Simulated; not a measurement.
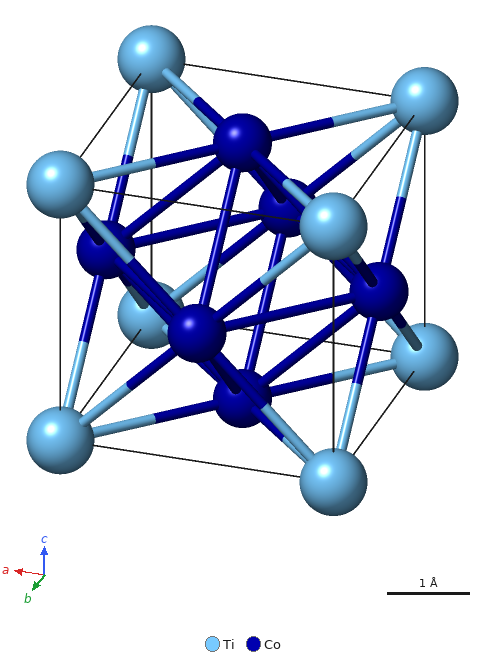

Normal modes of crystalline TiCo$_{3}$, space group Pm-3m (No. 221), at the zone centre. A ball-and-stick model of the cell of the calculation, seen from a free direction.

Level of theory: DFT PBEsol, scalar-relativistic, plane waves, PAW. Settings: plane-wave cutoff 420 eV; k-point mesh 12 × 12 × 12; occupations gaussian; smearing width 0.2 eV; collinear spin.

The frequencies depend somewhat on the k-mesh and the smearing.

> Give the spectrum at this point.

The calculation's cell holds 4 atoms, so there are 9 optical modes, in 3 levels. The optical modes span 2T₁u + T₂u. No level is unstable.

| level | symmetry | frequency (cm⁻¹) | activity |
| --- | --- | --- | --- |
| 1 | T₁u | 205 | infrared-active |
| 2 | T₂u | 228 | silent |
| 3 | T₁u | 293 | infrared-active |

In this calculation the crystal has no gap, so free carriers would screen its infrared response.

The modes drawn as arrows (one member of each degenerate set):

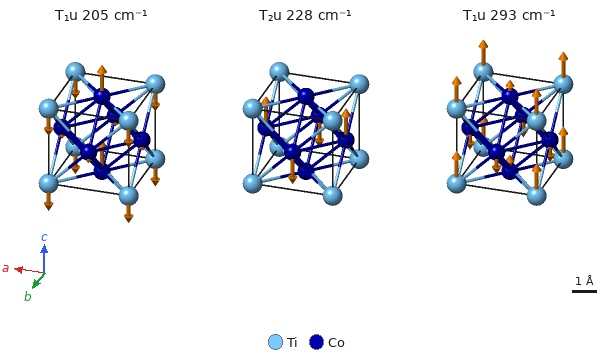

Run time: a run of the PBEsol phonon calculation behind this took 2.4 min of wall time on 2 threads of Intel Xeon 6975P-C (Granite Rapids), with a peak memory of 3.3 GiB. The host was shared, so the time is rough. The program was a development build.
